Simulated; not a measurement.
**InSb: densities and their changes**

Space group Imm2. No gap opens at this level; semilocal functionals can close small gaps. This isn't the usual form at ambient conditions. The cell comes from a database of computed structures, not from a measurement.

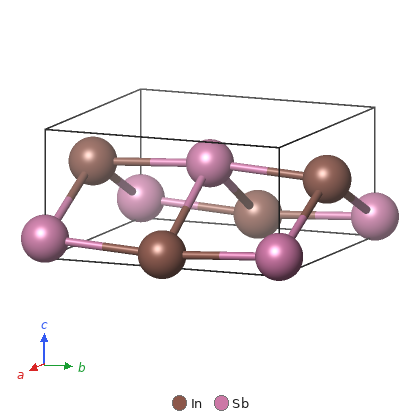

The conventional cell.

```
CELL_PARAMETERS angstrom
5.85308 0.00000 0.00000
0.00000 6.15887 0.00000
0.00000 0.00000 3.16079
ATOMIC_POSITIONS crystal
In 0.50000 0.00000 0.59766
In 0.00000 0.50000 0.09766
Sb 0.50000 0.50000 0.65151
Sb 0.00000 0.00000 0.15151
```

Computed with an electronic-structure code, DFT PBE, scalar-relativistic, plane waves, PAW.

Core electrons are frozen (PAW), so the maps are meaningful between the atoms, not at the nuclei.

### 1. Bonding charge

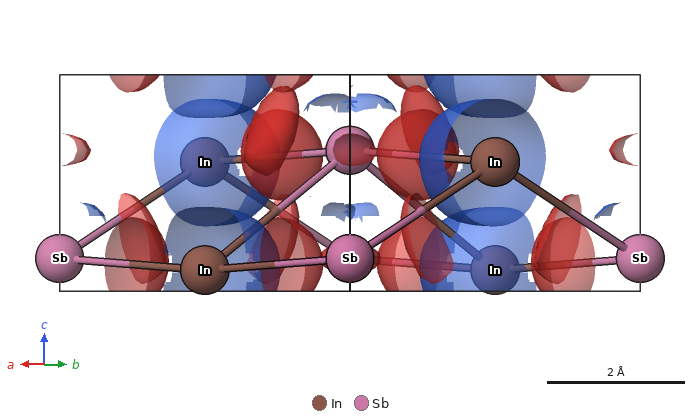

Bonding charge density, ρ(crystal) − Σ ρ(neutral atoms): red surfaces at +0.02 and blue ones at −0.02 e/Å³, in the conventional cell seen along [110] (the regions close to the nuclei are left out). Cores are masked to 0.9 Å (In) and 0.9 Å (Sb).

Question: Where does charge go when the atoms form this crystal?

Answer: In–Sb (3.08 Å): Δρ is +0.05 e/Å³ at the midpoint. In–In (3.16 Å): Δρ is +0.018 e/Å³ at the midpoint. Sb–Sb (3.16 Å): Δρ is +0.03 e/Å³ at the midpoint. Over the whole cell, outside the masked cores, the largest gain, 0.05 e/Å³, lies 1.5 Å from an antimony nucleus and 1.5 Å from an indium one, and the largest loss lies at the edge of the masked core of In. In all about 0.13 e an atom is rearranged against the free atoms. Bader charges: In +0.29 and Sb −0.29 e.

### 2. States by energy

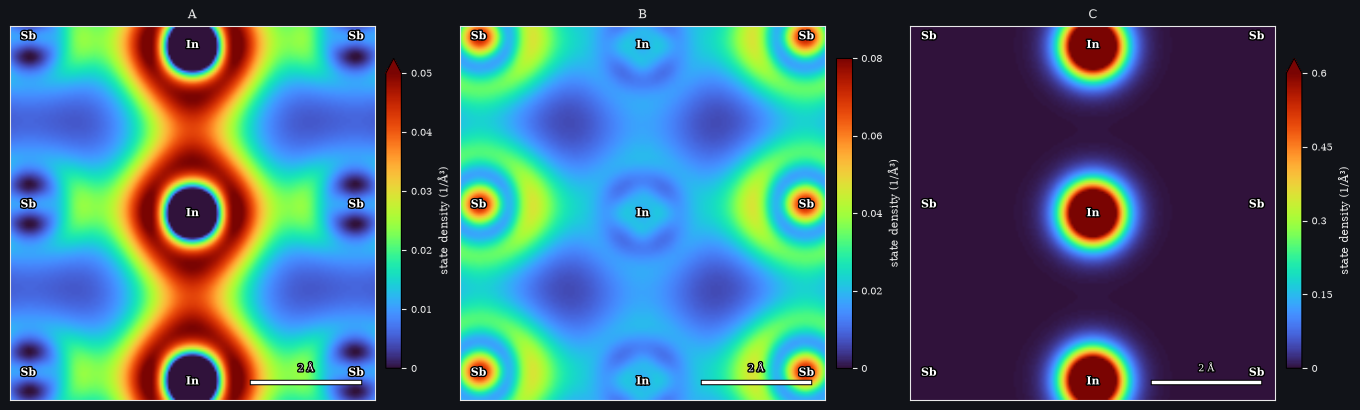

InSb: densities of the states in three energy windows, on the (100) plane of the conventional cell.

Question: Match the panels to the energy ranges (zero at the Fermi level): −14.8 to −14.2 eV, −7.3 to −4.8 eV and −1.2 to 0.0 eV.

Answer: Panel A: −7.3 to −4.8 eV, the lower third of the occupied valence band, mainly In 5s (50 %), Sb 5p (30 %) and In 5p (15 %).
Panel B: −1.2 to 0.0 eV, the filled states just under the Fermi level, mainly Sb 5p (60 %), In 5p (25 %) and In 5s (10 %).
Panel C: −14.8 to −14.2 eV, a separate group of bands (semicore or deep states), mainly In 4d (over 95 %).
The characters are Löwdin shares on a minimal set of atomic orbitals.

### 3. Change of volume

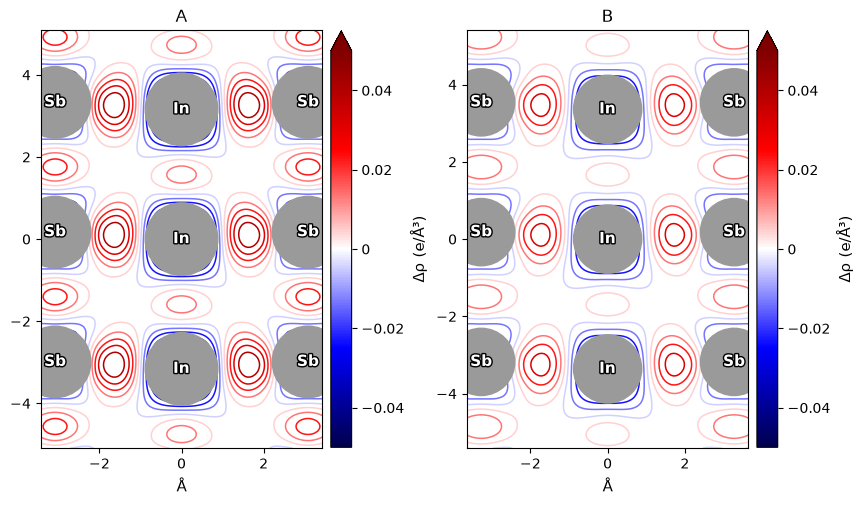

InSb: deformation density on the (100) plane of the conventional cell at two volumes, with the same fractional coordinates and one colour scale. Grey discs cover the cores.

Question: Which panel is the larger cell, by how much, and what changes?

Answer: B is the larger cell: B has 120 % of the volume of A.
From A to B, In–Sb goes from 3.08 to 3.28 Å, and Δρ at its midpoint from +0.05 to +0.04 e/Å³.
From A to B, In–In goes from 3.16 to 3.36 Å, and Δρ at its midpoint from +0.018 to +0.011 e/Å³.
From A to B, Sb–Sb goes from 3.16 to 3.36 Å, and Δρ at its midpoint from +0.03 to +0.02 e/Å³.
The pressure is −0.2 GPa in A and −5.4 GPa in B.
Bader charges in A: In +0.29 and Sb −0.29 e; in B: In +0.30 and Sb −0.30 e.
The rearranged charge is 0.13 e an atom in A and 0.13 e in B.

### 4. Moving an atom

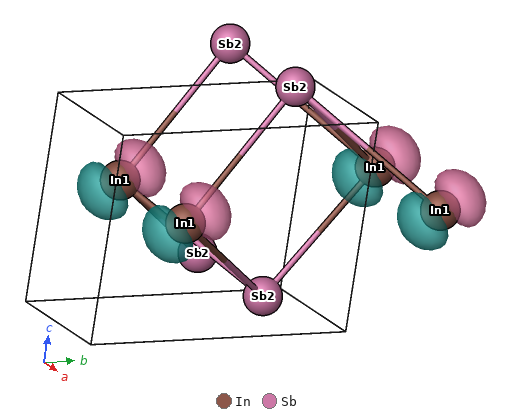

InSb: one atom of the 2-atom cell (and its periodic copies) was moved a little. Density after less density before, teal at +0.3 and pink at −0.3 e/Å³, seen slightly off an axis; cell a = 3.16 Å, b = 4.53 Å, c = 4.53 Å, α = 80.43°, β = 69.59°, γ = 69.59°. The lobes lie largely inside the PAW sphere, where the density is a smoothed one.

Question: Find the displaced atom and its direction.

Answer: In1 moved towards the teal lobe, down and to the left in the picture. In the run the shift was 0.05 Å roughly along [1 −2 −1] in the axes of the cell drawn.

Question: What restoring force does the calculation give for this move?

Answer: The force on it changes by 0.13 eV/Å along the move, against it: a stiffness of about 2.7 eV/Å² for this sublattice shift.

### 5. Putting it together

The two pressures give a mean stiffness −ΔP/Δln V of about 29 GPa over this range, with the atoms held at their fractional positions.

Run times: 12 s (base cell), 6.7 s (state densities), 13 s (scaled cell) and 21 s (moved atom), on 2 threads of Intel(R) Xeon(R) 6975P-C (Granite Rapids), on a shared host.
